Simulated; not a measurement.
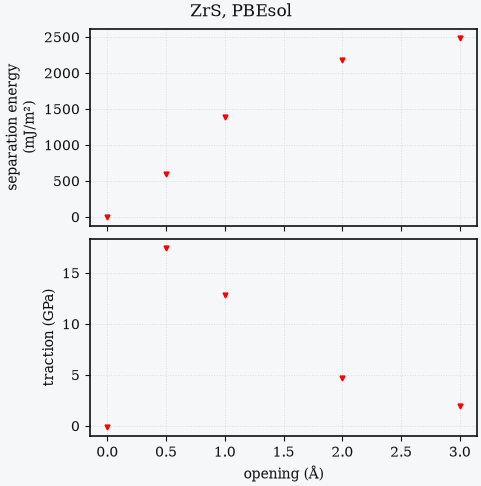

Figure. Separation energy and traction against opening for ZrS, space group Fm-3m (No. 225).

The separation energy rises from 0.0 mJ/m² at opening 0.0 Å to 2491.2 mJ/m² at 3.0 Å. The traction goes from −0.15 GPa at opening 0.0 Å to 1.90 GPa at 3.0 Å, not monotonically, with a high of 17.44 GPa at 0.5 Å.

How it was computed, with an electronic-structure code: rigid opening of a crystal across a plane by lengthening cell vector c along the normal, one cut a cell, unrelaxed, by plane-wave density functional theory with PAW datasets, free energies less that of the undisturbed cell; scalar-relativistic. Level: PBEsol, no spin polarisation.

wave cutoff 420 eV; k mesh 12×16×6; occupations Gaussian; smearing width 0.15 eV; k shift (0, 0, 0) (mesh steps); start relaxed; height of the cut 0 (fraction of cell vector c).

Starting cell:
```yaml
crystal:
  lattice:
    - [5.16615, 0.00000, 0.00000]
    - [0.00000, 2.58308, -2.58308]
    - [0.00000, 7.74923, 7.74923]
  atoms:
    - { symbol: Zr, position: [0.00000, 0.00000, 0.24998] }
    - { symbol: Zr, position: [0.50000, 0.50000, 0.41665] }
    - { symbol: Zr, position: [0.00000, 0.00000, 0.58332] }
    - { symbol: Zr, position: [0.50000, 0.50000, 0.74998] }
    - { symbol: Zr, position: [0.00000, 0.00000, 0.91665] }
    - { symbol: Zr, position: [0.50000, 0.50000, 0.08332] }
    - { symbol: S, position: [0.50000, 0.00000, 0.24998] }
    - { symbol: S, position: [0.00000, 0.50000, 0.41665] }
    - { symbol: S, position: [0.50000, 0.00000, 0.58332] }
    - { symbol: S, position: [0.00000, 0.50000, 0.74998] }
    - { symbol: S, position: [0.50000, 0.00000, 0.91665] }
    - { symbol: S, position: [0.00000, 0.50000, 0.08332] }
```

Cost: 5 of the runs behind this (PBEsol single point; inputs of 12 atoms) took 46 to 64 s of wall time each (median 53 s), on 2 threads of Intel Xeon 6975P-C (Granite Rapids). Launch command: `dft run input.yaml --threads 2 --pin off --max-ram 5120MiB --backend cpu --events-out ev --progress --plain --runs-dir out`. The hosts were shared with other jobs. The program was a development build.
